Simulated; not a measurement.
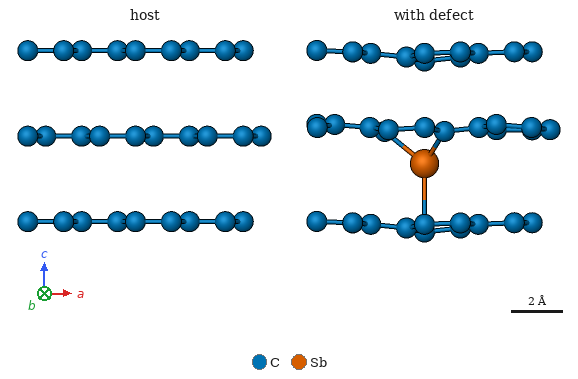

Left: perfect C. Right: the same region with one point defect, after relaxing the atoms in a supercell of 36 sites. A ball-and-stick model of the atoms within 5.6 Å of one point, in a slice 5.0 Å thick across the line of sight, seen along the b axis.

Computed with an electronic-structure code, DFT, PBE, plane-wave PAW, default files, scalar-relativistic. Settings: plane-wave cutoff 420 eV; k-point mesh 3 × 3 × 3; occupations fermi dirac; smearing width 0.01 eV; no spin polarisation. A uniform background neutralises the charged cell. The axes drawn are those of the host's conventional cell.

> Which defect is it?

A carbon atom is replaced by antimony.

The charge state of the cell is −1.

> How does the lattice respond?

In the host the C atom has 3 C at 1.43 Å; the Sb atom ends with 3 C at 2.03 Å. Of the host's atoms, a carbon atom moves furthest from its site, by 0.49 Å. The Sb atom itself moves about 1.07 Å from where it was put, the exact value depending on how a shift of the host is counted.

Limits of the set-up: the periodic images lie only 6.8 Å apart, so the values are limited by the cell's size; the cell is charged, on a uniform background, and energies carry no finite-size correction.

Cost: a run of the calculation behind this (36 atoms in its input) took 6.6 min on one thread of Arm Neoverse V2. The command was `dft run input.yaml --threads 1 --pin off --max-ram 2560MiB --backend cpu --events-out ev --progress --plain --runs-dir out`. The machine was shared with other jobs. The program was a development build.
